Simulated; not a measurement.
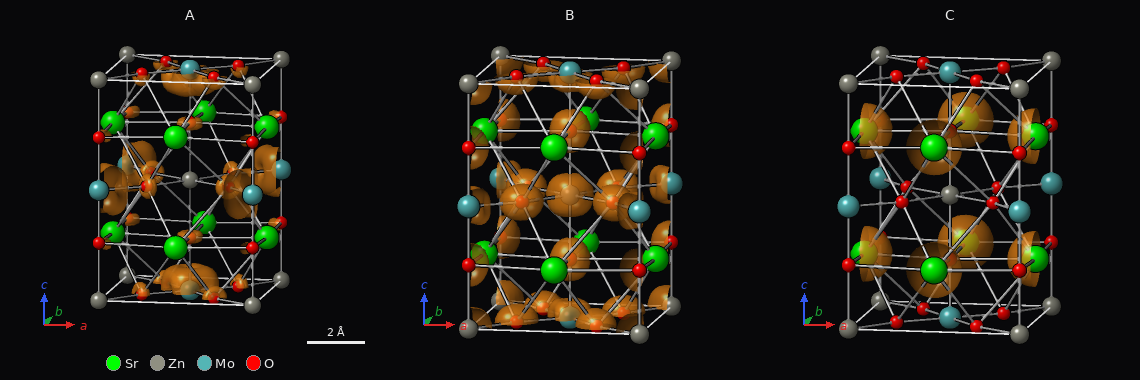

Sr2ZnMoO6: densities of the states in three energy windows, as isosurfaces (each at a level of its own) in the conventional cell.

Space group I4/m; the calculation finds a residual pressure of about 4 GPa at this fixed cell.

These are results of an electronic-structure code, DFT PBE, scalar-relativistic, plane waves, PAW, not measurements.

In a PAW calculation such maps are meaningful between the atoms, not at the nuclei.

> The windows, about the valence-band maximum, are −15.1 to −14.2 eV, −4.2 to −2.1 eV and +2.2 to +2.8 eV. Which panel shows which?

Panel A: +2.2 to +2.8 eV, the bottom of the conduction band, mainly Mo 4d (60 %) and O 2p (35 %).
Panel B: −4.2 to −2.1 eV, the middle third of the upper valence band, mainly O 2p (60 %), Zn 3d (25 %) and Mo 4d (15 %).
Panel C: −15.1 to −14.2 eV, a separate group of bands (semicore or deep states), mainly Sr 4p (90 %) and O 2s (10 %).
The characters are Löwdin shares on a minimal set of atomic orbitals.

The run took 3 s on 2 threads of AMD EPYC 9R45 96-Core Processor (Zen 5), on a shared host, peak memory 0.6 GiB.
